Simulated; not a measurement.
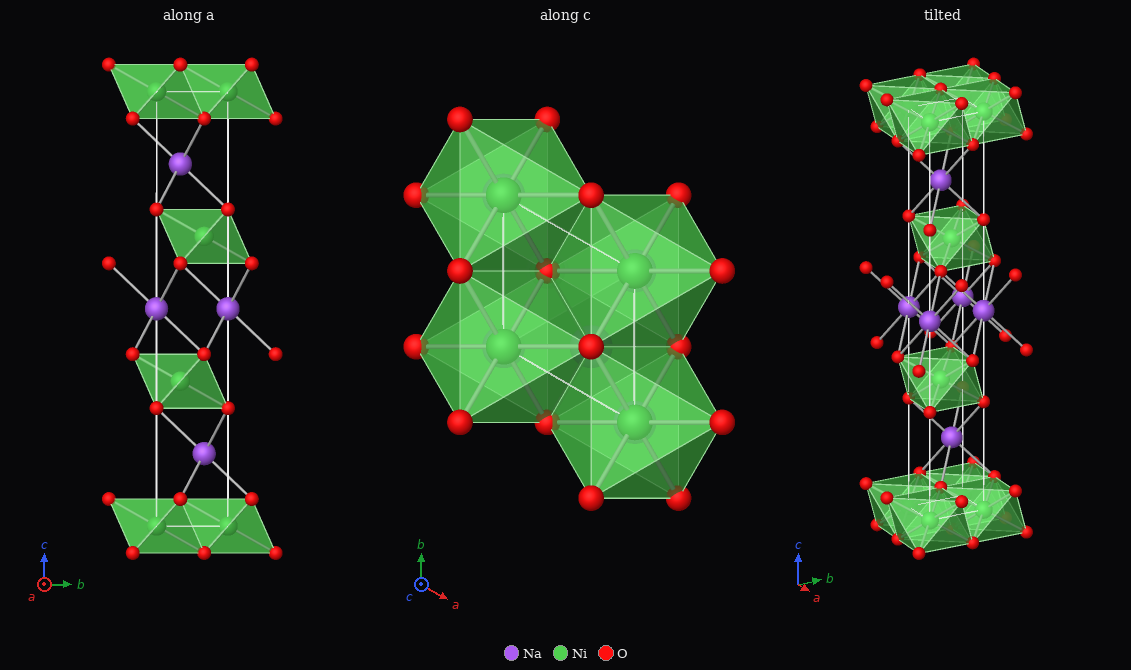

An orthographic polyhedral view of the structure, along the a axis, along the c axis and slightly off an axis. The lines enclose the conventional unit cell; boundary atoms appear with their images. Some atoms of the next cells are drawn as well.

The composition is NaNiO2.

Question: Identify the structure type.

Answer: Α-NaFeO₂ type.

Question: Which atoms are bonded to Na?

Answer: Six O in a distorted octahedral arrangement.

Question: In how many dimensions do the bonds extend?

Answer: With all bonds counted the structure is a three-dimensional framework. Leaving out the bonds to Na, what remains is NiO2 layers parallel to (001).

Question: State the type of polyhedra and their mode of sharing.

Answer: The polyhedra are NiO6 octahedra; they share edges.

The structure comes from a structure listed in the Materials Project. It was relaxed at fixed volume with DFT PBEsol, scalar-relativistic, plane waves, PAW.

Run time: the PBEsol fixed-volume relaxation behind this (4 atoms in its input) took 5.1 min of wall time on one thread of Intel Xeon Platinum 8488C (Sapphire Rapids), with a peak memory of 1.1 GiB. The host was shared, and the program was a development build.
